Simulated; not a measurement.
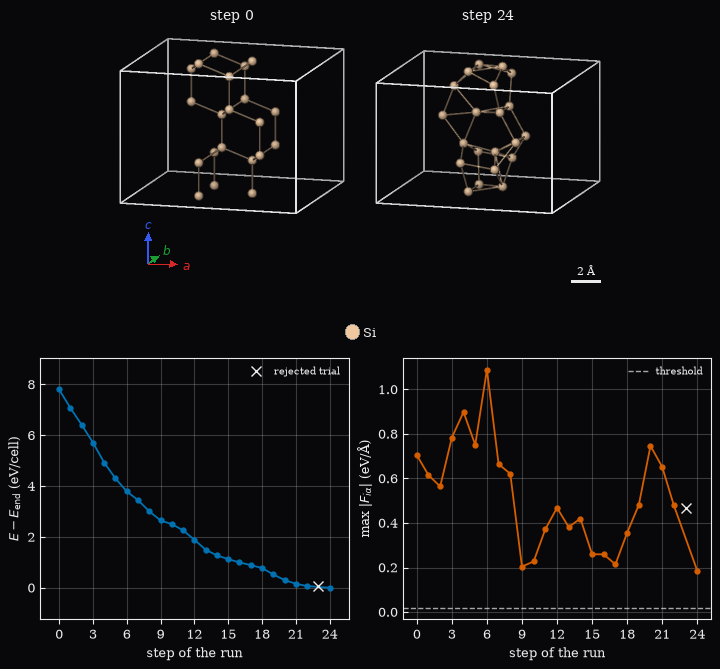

First and last geometry of a relaxation of a wire of composition Si, with the history of the run. Style: ball-and-stick. Shown: the cell of the calculation, with the vacuum cut short, slightly off an axis.

Case: wire along [1 1 1], 18 atoms a period.

Theory: DFT PBE, scalar-relativistic, plane waves, PAW.

Input
```yaml
crystal:
  lattice:
    - [14.6, 0.0, 0.0]
    - [0.0, 13.2, 0.0]
    - [0.0, 0.0, 9.4737579537]
  atoms:
    - { symbol: Si, position: [0.6147081934, 0.5, 0.25], spin: 0.3 }
    - { symbol: Si, position: [0.3088196777, 0.5, 0.9166666667], spin: 0.3 }
    - { symbol: Si, position: [0.3852918066, 0.3534982769, 0.0], spin: 0.3 }
    - { symbol: Si, position: [0.6911803223, 0.3534982769, 0.3333333333], spin: 0.3 }
    - { symbol: Si, position: [0.5382360645, 0.6465017231, 0.6666666667], spin: 0.3 }
    - { symbol: Si, position: [0.4617639355, 0.5, 0.5833333333], spin: 0.3 }
    - { symbol: Si, position: [0.3852918066, 0.6465017231, 0.0], spin: 0.3 }
    - { symbol: Si, position: [0.6911803223, 0.6465017231, 0.3333333333], spin: 0.3 }
    - { symbol: Si, position: [0.5382360645, 0.3534982769, 0.6666666667], spin: 0.3 }
    - { symbol: Si, position: [0.3852918066, 0.3534982769, 0.25], spin: 0.3 }
    - { symbol: Si, position: [0.6911803223, 0.3534982769, 0.5833333333], spin: 0.3 }
    - { symbol: Si, position: [0.5382360645, 0.6465017231, 0.9166666667], spin: 0.3 }
    - { symbol: Si, position: [0.6147081934, 0.5, 0.0], spin: 0.3 }
    - { symbol: Si, position: [0.3088196777, 0.5, 0.6666666667], spin: 0.3 }
    - { symbol: Si, position: [0.3852918066, 0.6465017231, 0.25], spin: 0.3 }
    - { symbol: Si, position: [0.6911803223, 0.6465017231, 0.5833333333], spin: 0.3 }
    - { symbol: Si, position: [0.5382360645, 0.3534982769, 0.9166666667], spin: 0.3 }
    - { symbol: Si, position: [0.4617639355, 0.5, 0.3333333333], spin: 0.3 }
basis:
  ecutwfc: 420
kpoints:
  mp_grid: { grid: [1, 1, 4] }
hamiltonian:
  xc: pbe
scf:
  occupations: { method: gaussian, width: 0.05 }
  lower_state_search: "off"
output:
  forces: true
  stress: true
  eigenvalues: true
  populations: true
  write_density: true
  write_potential: true
  elf: true
  volumetric_format: npy
magnetization:
  spin_polarized: true
relax:
  adjacent_minimum: "off"
  f_tol: 0.02
  max_steps: 45
  cell: { fix: [a, b, alpha, beta, gamma], stress_tol: 0.03 }
```

Launched with:
```bash
dft run input.yaml --threads 4 --pin off --max-ram 11264MiB --backend cpu --events-out ev --progress --plain --runs-dir out
```

Q: Did the run converge, and what did it change?

A: The run was cut off at its time limit before the relaxation converged, so the last structure is only a point on the way. The energy falls by 7.801 eV per cell of the calculation in 23 accepted moves (24 points after the start). The largest force component goes from 0.7 to 0.19 eV/Å. The line search rejected the trial step at point 23 of the run, counted from 0. The largest moves relative to the centre of the atoms, 1.68 Å, are those of Si4 and Si8. Along the periodic axis the drawn cell goes c 9.474 → 8.603 Å (−9.2 %). Some distances before and after: Si3–Si4 5.470 → 2.989 Å, Si4–Si10 4.535 → 2.519 Å, Si4–Si17 4.535 → 2.549 Å, Si5–Si9 3.868 → 2.369 Å. New near contacts form, among them: Si11–Si16 (3.87 → 2.48 Å), Si4–Si10 (4.54 → 2.52 Å), Si4–Si17 (4.54 → 2.55 Å), Si8–Si12 (4.54 → 2.55 Å). Bond angles that change, for instance: Si5–Si6–Si9 109.5° → 58.8°, Si2–Si14–Si6 109.5° → 60.3°, Si1–Si4–Si11 109.5° → 61.1°. The program noted that the starting moments weren't kept. Cost: 37 min on 4 threads of Intel(R) Xeon(R) Processor @ 2.50GHz (Skylake/Cascade Lake) (shared host), peak memory 2.3 GiB.

```
step  E − E(0), meV/atom  largest force component, eV/Å      note
   0                0.00                         0.7047          
   1              -40.40                         0.6148          
   2              -77.20                         0.5639          
   3             -115.98                         0.7839          
   4             -159.97                         0.8983          
   5             -194.43                         0.7506          
   6             -222.79                         1.0887          
   7             -241.94                         0.6645          
   8             -266.26                         0.6210          
   9             -286.42                         0.2040          
  10             -294.38                         0.2273          
  11             -307.95                         0.3721          
  12             -328.49                         0.4681          
  13             -350.25                         0.3815          
  14             -362.82                         0.4200          
  15             -370.94                         0.2598          
  16             -378.01                         0.2588          
  17             -383.98                         0.2142          
  18             -390.30                         0.3557          
  19             -404.35                         0.4810          
  20             -416.66                         0.7463          
  21             -424.79                         0.6521          
  22             -429.84                         0.4791          
  23             -429.74                         0.4679  rejected
  24             -433.42                         0.1858
```
